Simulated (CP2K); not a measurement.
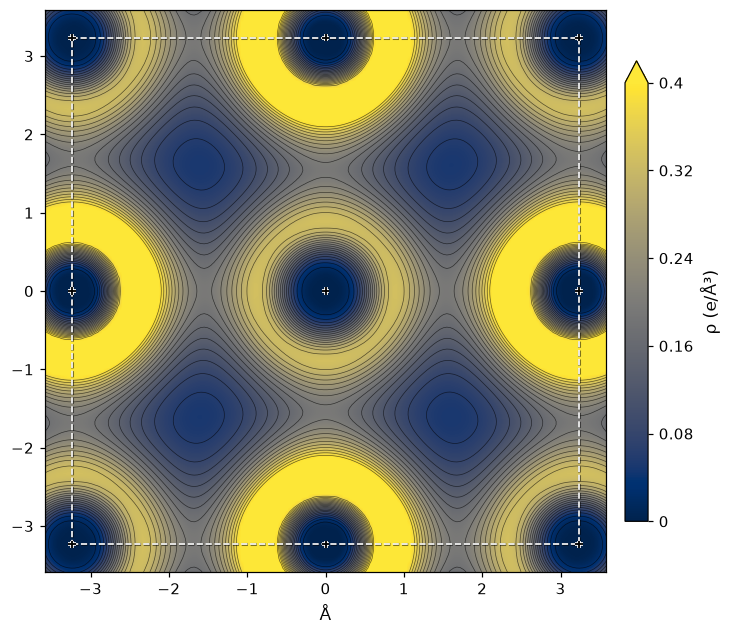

The valence pseudo-density on a plane through atoms (crosses mark nuclei in the plane).

Method: Kohn-Sham DFT of a periodic cell, PBEsol, GTH-PBE with UZH-TZVP basis in CP2K.

Candidates:
A. TiRh, a = 3.12 Å, b = 3.12 Å, c = 3.12 Å, α = 90.00°, β = 90.00°, γ = 90.00°. Space group P1; a structure from a database of computed crystals, not necessarily the ambient phase; changed on purpose from its base cell (atoms moved at random by about 0.05 A); not relaxed (largest force 0.4 eV/Å); computed pressure about −6 GPa in this cell.
B. BiTe, a = 6.47 Å, b = 6.47 Å, c = 6.47 Å, α = 90.00°, β = 90.00°, γ = 90.00°. Space group Fm-3m.
C. CdO2, a = 3.48 Å, b = 3.48 Å, c = 4.15 Å, α = 90.00°, β = 90.00°, γ = 120.00°. Space group P-3m1; a structure from a database of computed crystals, not necessarily the ambient phase; computed pressure about −9 GPa in this cell.

Which system is this?

Answer. Candidate B: BiTe on the (100) plane of the conventional cell, which holds Bi and Te. Bi–Te (3.24 Å): the density is about 0.2 e/Å³ at the midpoint.

Timing: 3 timed runs behind this (PBEsol single point; inputs of 2 to 3 atoms) took 20 s to 2.8 min of wall time each, on one thread of Arm Neoverse V1 or Arm Neoverse V2. Launch command of the longest: `OMP_NUM_THREADS=1 cp2k.psmp -i tirh_scf.inp -o tirh_scf.out`. The hosts were shared with other jobs, which can slow a run.
